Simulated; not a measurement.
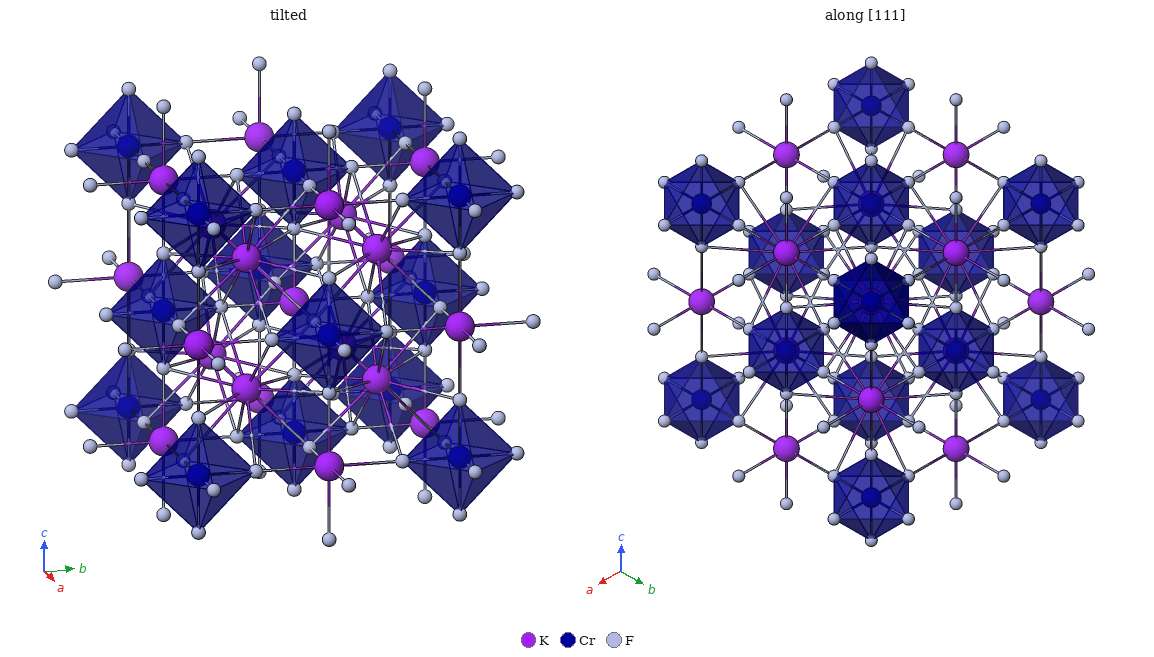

Shown here is a polyhedral view of the crystal, taken slightly off an axis and along [111]. The outline marks the conventional unit cell. A few atoms beyond the faces are included.

Formula: K3CrF6. Space group: Fm-3m (No. 225). Lattice: face-centred cubic. Counting shared atoms by their share gives 12 K, 4 Cr, 24 F, or 40 atoms. The polyhedra are CrF6 octahedra; they share no atoms with one another. The Cr atoms are each bonded to six F in an octahedral arrangement. F sits among five K and one Cr in a distorted octahedral arrangement. K takes two kinds of site: 8c with twelve F; 4b with six F in an octahedral arrangement. With all bonds counted the structure is a three-dimensional framework. Leaving out the bonds to K, what remains is separate CrF6 groups.

The model was built from a structure listed in the Materials Project. Earlier steps of the study may have refined or changed the cell and positions. A calculation with the program used it as input.

Run time: the PBE single point behind this (10 atoms in its input) needed 21 s on one thread of Arm Neoverse N1, with a peak memory of 0.49 GiB. The host was shared with other jobs. The program was a development build.
